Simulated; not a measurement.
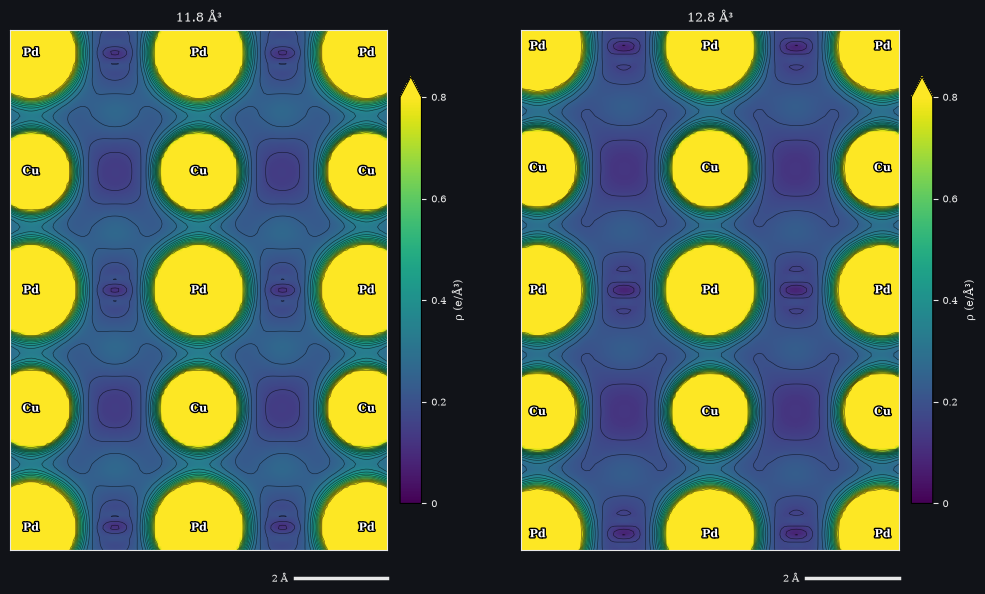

Cu$_{3}$Pd. The valence pseudo-density of cells scaled evenly to different volumes (given per atom above each panel), on the (101) plane of each (indices in the axes of the cell below), at one length scale and on one colour scale.

Level of theory: Kohn-Sham DFT of a periodic cell, PBE, built-in PAW.

Core electrons are frozen (PAW), and the valence fields are smoothed inside the atomic spheres.

The largest cell:

```xyz
4
Lattice="3.7144 0.0000 0.0000 0.0000 3.7144 0.0000 0.0000 0.0000 3.7144" Properties=species:S:1:pos:R:3 pbc="T T T"
Pd    0.0000    0.0000    0.0000
Cu    1.8572    1.8572    0.0000
Cu    1.8572    0.0000    1.8572
Cu    0.0000    1.8572    1.8572
```

| volume (Å³/atom) | Cu–Pd contact in the plane (Å) | ρ at its midpoint (e/Å³) | pressure (GPa) | 
| --- | --- | --- | --- |
| 11.81 | 2.556 | 0.349 | 16.2 | 
| 12.56 | 2.609 | ? | ? | 
| 12.81 | 2.627 | 0.305 | 0.8 | 

Q: What values belong in the row with question marks?

A: Over the known rows ln ρ falls by 1.90 per Å of Cu–Pd distance (the line through the two), which gives 0.316 e/Å³ at 2.609 Å; the calculation gives 0.316 e/Å³. For the pressure, a straight line in volume between the neighbouring rows gives 4.7 GPa; the calculation gives 4.0, lower because pressure rises ever faster on compression.

Cost: 3 timed runs behind this (PBE single point; inputs of 4 atoms) took 1.6 s of wall time each, on 2 threads of Arm Neoverse V2. Launch command: `dft run input.yaml --threads 2 --pin off --max-ram 5120MiB --backend cpu --events-out ev --progress --plain --runs-dir out`. The hosts were shared, and the program was a development build.
